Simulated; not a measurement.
# MoSi₂: a changed input and its effect

System: MoSi₂ (3 atoms in the cell).
Method of the first run: DFT, PBE, plane waves, PAW, Ueff = 3 eV on Mo d, no spin polarisation.

The structure derives from an entry of the Crystallography Open Database. Text and figures count atoms from 1; the logs count them from 0 in places.

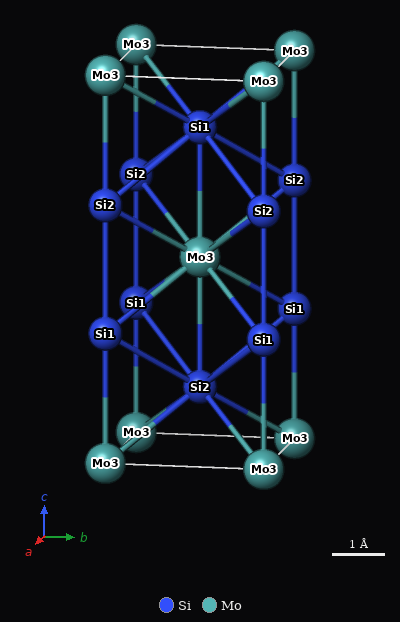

Figure 1. The starting structure (ball-and-stick view of the cell 2 times as large as that of the calculation, set on its symmetry axes, seen slightly off an axis; atoms are numbered from 1 in the order of the input). Near neighbours in the crystal (not all of them lie inside the picture): Si has 5 Mo at 2.57 to 2.59 Å and 5 Si at 2.55 to 2.58 Å; Mo has 10 Si at 2.57 to 2.59 Å.

## The input, the first run
```yaml
crystal:
  lattice:
    - [-1.5743876337, 1.5743876337, 3.8620402091]
    - [1.5743876337, -1.5743876337, 3.8620402091]
    - [1.5743876337, 1.5743876337, -3.8620402091]
  atoms:
    - { symbol: Si, position: [0.3346757235, 0.3346757235, 0.0] }
    - { symbol: Si, position: [0.6653242765, 0.6653242765, 0.0] }
    - { symbol: Mo, position: [0.0, 0.0, 0.0] }
basis:
  ecutwfc: 420
  xc_grid: 2
kpoints:
  mp_grid: { grid: [18, 18, 18] }
hamiltonian:
  xc: pbe
  hubbard: { sites: [{ species: Mo, l: d, u_eff: 3.0 }], double_counting: fll }
scf:
  occupations: { method: gaussian, width: 0.1 }
  n_extra_bands: 2
output:
  forces: true
  eigenvalues: true
  stress: true
relax:
  adjacent_minimum: "off"
  f_tol: 0.01
  max_steps: 30
  cell: { stress_tol: 0.1, fix: [volume] }
```

Launched with:
```bash
dft run input.yaml --threads 1 --pin off --max-ram 2560MiB --backend cpu --events-out ev --progress --plain --runs-dir out
```

Hardware: 1 thread of Arm Neoverse V2, 112 GiB of memory available, shared host.

## Output, shortened to warnings, some set-up lines, iterations and results (the first run)
```
Basis set: ecut = 420 eV, 761 PW (Γ), FFT grids on a1+a3, a2+a3, a3, exchange–correlation on 48×48×60 points (8 copies of the dense FFT grid, shifted against one another)
Symmetry: 16 space group operations
k-points: 480 of 5832
Initial density: superposition of atomic densities (chi_scale 0.1, normalization cell, long waves kept (reshape's long-wave potential 0.00 eV rms))
[...]
SCF iter   1: F=—  HF=-6226.404133 eV  |F-HF|=—  |Δ(HF+E_count)|=         —  Δρ=9.23e-2  dr2=4.77e0  ethr=3.10e-3  ⟨swp⟩=5.0  Hψ=35664  notcnv=0
SCF iter   2: F=—  HF=-6225.369356 eV  |F-HF|=—  |Δ(HF+E_count)|=    1.03e0  Δρ=3.22e-2  dr2=2.81e-1  ethr=3.10e-3  ⟨swp⟩=2.3  Hψ=16028  notcnv=0
SCF iter   3: F=—  HF=-6225.427784 eV  |F-HF|=—  |Δ(HF+E_count)|=   5.84e-2  Δρ=1.62e-2  dr2=9.06e-2  ethr=1.28e-3  ⟨swp⟩=2.0  Hψ=9639  notcnv=0
SCF iter   4: F=—  HF=-6225.435597 eV  |F-HF|=—  |Δ(HF+E_count)|=   7.81e-3  Δρ=4.87e-3  dr2=6.40e-3  ethr=4.12e-4  ⟨swp⟩=2.4  Hψ=11314  notcnv=0
SCF iter   5: F=—  HF=-6225.434783 eV  |F-HF|=—  |Δ(HF+E_count)|=   8.14e-4  Δρ=7.44e-4  dr2=1.45e-4  ethr=2.91e-5  ⟨swp⟩=2.4  Hψ=10392  notcnv=0
[... 17 lines ...]
SCF iter   1: F=—  HF=-6225.435350 eV  |F-HF|=—  |Δ(HF+E_count)|=         —  Δρ=3.03e-6  dr2=2.08e-9  ethr=4.39e-9  ⟨swp⟩=3.6  Hψ=58270  notcnv=0
SCF iter   2: F=—  HF=-6225.435350 eV  |F-HF|=—  |Δ(HF+E_count)|=   5.00e-8  Δρ=1.88e-6  dr2=7.51e-10  ethr=9.45e-12  ⟨swp⟩=2.1  Hψ=9304  notcnv=0
SCF iter   3: F=-6225.435350 eV  HF=-6225.435350 eV  |F-HF|=7.28e-12  |Δ(HF+E_count)|=  1.19e-10  Δρ=2.87e-7  dr2=2.55e-11  ethr=1.00e-12  ⟨swp⟩=2.9  Hψ=25644  notcnv=0
SCF 4 converged in 3 iterations: F = -6225.435350 eV  dr2 = 2.55e-11
relax step   4: F+E_penalty+E_count = -6225.43534994 eV  Δ(F+E_penalty+E_count) = -3.434e-7 eV  max|allowed force component| = 4.807e-4 eV/Å  Δτ_max = 0.0000 Å  P = +13.820 …
basis re-selected at this cell: Δ(F+E_penalty+E_count) = -3.434e-7 eV, ΔP = -0.000 GPa vs the last step (what re-selecting the basis moved, of the pressure what is left beyond the Pulay correction that the steps carried, after the strain that the cell walked since its last selection, with what the …
SCF converged after 3 iterations
Free energy (F): -6225.435350 eV
Harris-Foulkes:  -6225.435350 eV  (|F-HF|=7.28e-12)
Internal energy: -6225.434301 eV  (E = F + TS)
E sigma→0 (E₀):  -6225.434825 eV
Entropy (-TS):   -0.001049 eV (-0.350 meV/atom)
Fermi energy:    16.819187 eV
--- Per-component energies (eV) ---
  E_band       = -27.477791
  E_kinetic    = 536.829996
  E_local      = -1118.546295  (includes V_loc(G=0)·N_el)
  E_nonlocal   = 193.711742
  E_hartree    = 421.583946
  E_xc         = -300.359263
  E_vxc        = -331.342934  (∫ρ·V_xc dr)
  E_hubbard    = 3.559949  (on-site DFT+U / exact-exchange correction)
  E_vhub       = -1.585303  (the Hubbard potential's part of the band-sum identity)
  E_paw        = -4227.416337  (= ΣΔE_a)
  E_vpaw       = -149.712991  (= ΣTr[D̂ρ^β])
  E_aug_tail   = 0.000032  (compensation charges beyond the density's cutoff)
  E_ewald      = -1734.798072
  E_smearing   = -0.001049  (= −TS)
  E_closure    = -0.000000  (closes the sum)
  Σ components = -6225.435350   (vs F -6225.435350, Δ=0.00e0)
--- Forces (eV/Å), atoms counted from 1 ---
  atom   1  Si     0.00000000     0.00000000    -0.00048067
  atom   2  Si    -0.00000000     0.00000000     0.00048067
  atom   3  Mo    -0.00000000     0.00000000     0.00000000
  max |Σ_I F_I| component: 1.25e-16 eV/Å
--- Stress (GPa, compression-positive) ---
       13.832704      -0.000000       0.000000
       -0.000000      13.832704       0.000000
        0.000000       0.000000      13.793650
  P = ⅓ Tr σ = 13.8197 GPa (138.197 kbar)
Occupation matrices written to [file]
--- Relaxed structure (3 steps of the walk, 3 accepted, 1 SCFs on fresh bases) ---
  F+E_penalty+E_count = -6225.43534994 eV   max|allowed force component| = 4.807e-4 eV/Å   (the final SCF, on the basis selected at the relaxed cell)
  cell:  # Å, volume = 38.2913 Å³
    - [-1.5745084734224801, 1.5745084734224801, 3.86144742733176]
    - [1.5745084734224801, -1.5745084734224801, 3.86144742733176]
    - [1.5745084734224801, 1.5745084734224801, -3.86144742733176]
  atoms:
[...]
```

The input of the second run differs as follows (lines with − go, lines with + come):
```diff
-  xc_grid: 2
-  hubbard: { sites: [{ species: Mo, l: d, u_eff: 3.0 }], double_counting: fll }
-  n_extra_bands: 2
```

How does the second run compare with the first run?

The total energies belong to different models, so their difference says nothing on which is more stable or more accurate. The pressure goes from 13.82 to 14.49 GPa. The SCF takes 17 iterations over all geometry steps against 19. On the same kind of shared host the second run took about 0.69 times as long. The two runs start from different initial densities, which also moves the count.

## Output, shortened to warnings, some set-up lines, iterations and results (the second run)
```
Basis set: ecut = 420 eV, 761 PW (Γ), FFT grids on a1+a3, a2+a3, a3, exchange–correlation on 48×48×60 points (8 copies of the dense FFT grid, shifted against one another)
Symmetry: 16 space group operations
k-points: 480 of 5832
Initial density: superposition of atomic densities (neutral atoms: chi_scale 0, normalization atom), corrected by the library's trained network
[...]
SCF iter   1: F=—  HF=-6229.023090 eV  |F-HF|=—  |Δ(HF+E_count)|=         —  Δρ=4.87e-3  dr2=8.77e-3  ethr=1.77e-3  ⟨swp⟩=5.1  Hψ=41073  notcnv=0
SCF iter   2: F=—  HF=-6229.021711 eV  |F-HF|=—  |Δ(HF+E_count)|=   1.38e-3  Δρ=2.69e-3  dr2=2.84e-3  ethr=3.99e-5  ⟨swp⟩=1.1  Hψ=11073  notcnv=0
SCF iter   3: F=—  HF=-6229.021031 eV  |F-HF|=—  |Δ(HF+E_count)|=   6.80e-4  Δρ=3.94e-4  dr2=1.03e-4  ethr=1.29e-5  ⟨swp⟩=2.6  Hψ=11786  notcnv=0
SCF iter   4: F=—  HF=-6229.021009 eV  |F-HF|=—  |Δ(HF+E_count)|=   2.19e-5  Δρ=1.41e-4  dr2=5.45e-6  ethr=4.70e-7  ⟨swp⟩=2.4  Hψ=9916  notcnv=0
SCF iter   5: F=—  HF=-6229.021002 eV  |F-HF|=—  |Δ(HF+E_count)|=   7.51e-6  Δρ=2.42e-5  dr2=2.32e-7  ethr=2.48e-8  ⟨swp⟩=2.1  Hψ=10212  notcnv=0
[... 15 lines ...]
SCF iter   1: F=—  HF=-6229.021464 eV  |F-HF|=—  |Δ(HF+E_count)|=         —  Δρ=4.08e-6  dr2=3.46e-9  ethr=3.06e-8  ⟨swp⟩=3.2  Hψ=61889  notcnv=0
SCF iter   2: F=—  HF=-6229.021459 eV  |F-HF|=—  |Δ(HF+E_count)|=   4.66e-6  Δρ=2.33e-6  dr2=1.21e-9  ethr=1.57e-11  ⟨swp⟩=2.2  Hψ=11807  notcnv=0
SCF iter   3: F=-6229.021459 eV  HF=-6229.021459 eV  |F-HF|=5.46e-11  |Δ(HF+E_count)|=  1.09e-10  Δρ=5.54e-7  dr2=1.17e-10  ethr=1.00e-12  ⟨swp⟩=3.1  Hψ=27437  notcnv=0
SCF 4 converged in 3 iterations: F = -6229.021459 eV  dr2 = 1.17e-10
relax step   4: F+E_penalty+E_count = -6229.02145901 eV  Δ(F+E_penalty+E_count) = -5.751e-8 eV  max|allowed force component| = 5.753e-3 eV/Å  Δτ_max = 0.0000 Å  P = +14.493 …
basis re-selected at this cell: Δ(F+E_penalty+E_count) = -5.751e-8 eV, ΔP = -0.000 GPa vs the last step (what re-selecting the basis moved, of the pressure what is left beyond the Pulay correction that the steps carried, after the strain that the cell walked since its last selection, with what the …
SCF converged after 3 iterations
Free energy (F): -6229.021459 eV
Harris-Foulkes:  -6229.021459 eV  (|F-HF|=5.46e-11)
Internal energy: -6229.020315 eV  (E = F + TS)
E sigma→0 (E₀):  -6229.020887 eV
Entropy (-TS):   -0.001144 eV (-0.381 meV/atom)
Fermi energy:    16.929793 eV
--- Per-component energies (eV) ---
  E_band       = -27.836993
  E_kinetic    = 536.225687
  E_local      = -1114.962174  (includes V_loc(G=0)·N_el)
  E_nonlocal   = 193.531129
  E_hartree    = 419.054635
  E_xc         = -300.328068
  E_vxc        = -331.285804  (∫ρ·V_xc dr)
  E_paw        = -4227.235179  (= ΣΔE_a)
  E_vpaw       = -149.454973  (= ΣTr[D̂ρ^β])
  E_aug_tail   = 0.000029  (compensation charges beyond the density's cutoff)
  E_ewald      = -1735.306374
  E_smearing   = -0.001144  (= −TS)
  E_closure    = -0.000000  (closes the sum)
  Σ components = -6229.021459   (vs F -6229.021459, Δ=0.00e0)
--- Forces (eV/Å), atoms counted from 1 ---
  atom   1  Si     0.00000000    -0.00000000    -0.00575317
  atom   2  Si    -0.00000000     0.00000000     0.00575317
  atom   3  Mo    -0.00000000     0.00000000     0.00000000
  max |Σ_I F_I| component: 2.08e-17 eV/Å
--- Stress (GPa, compression-positive) ---
       14.517482       0.000000      -0.000000
        0.000000      14.517482       0.000000
        0.000000      -0.000000      14.444299
  P = ⅓ Tr σ = 14.4931 GPa (144.931 kbar)
--- Relaxed structure (3 steps of the walk, 3 accepted, 1 SCFs on fresh bases) ---
  F+E_penalty+E_count = -6229.02145901 eV   max|allowed force component| = 5.753e-3 eV/Å   (the final SCF, on the basis selected at the relaxed cell)
  cell:  # Å, volume = 38.2913 Å³
    - [-1.5731917072574375, 1.5731917072574375, 3.867914218657193]
    - [1.5731917072574375, -1.5731917072574375, 3.867914218657193]
    - [1.5731917072574375, 1.5731917072574375, -3.867914218657193]
  atoms:
    - { symbol: Si, position: [0.33423049147641054, 0.33423049147641054, -6.689857794814625e-36] }
    - { symbol: Si, position: [0.6657695085235895, 0.6657695085235895, 3.822775882751214e-36] }
[...]
```

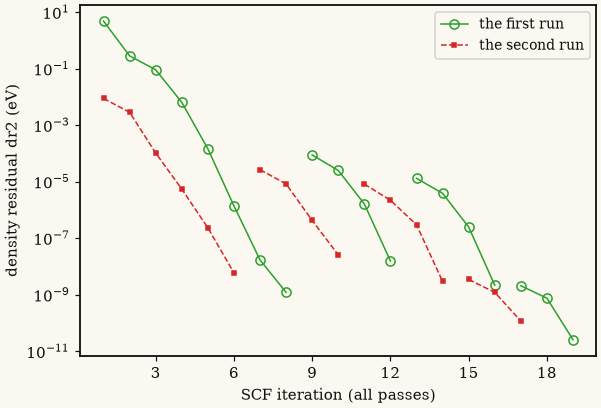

Figure 2. Convergence of the two runs: density residual dr2 against the SCF iteration. A break in a curve parts two SCF passes. The first run takes 19 iterations in all, and the second run takes 17.

## The two runs side by side

| quantity | the first run | the second run |
| --- | --- | --- |
| outcome | converged | converged |
| free energy per atom (eV) | −2075.1451 | −2076.3405 |
| gap on the mesh (eV) | 0.00 | 0.00 |
| pressure (GPa) | 13.82 | 14.49 |
| largest force (eV/Å) | 0.000 | 0.006 |
| SCF iterations | 19 | 17 |
| irreducible k-points | 480 | 480 |
| wall time (shared host) | 75 s | 51 s |

For the first run: The cell is under a pressure of 13.8 GPa at this level, so it is not at its volume of zero pressure. For the second run: The cell is under a pressure of 14.5 GPa at this level, so it is not at its volume of zero pressure.
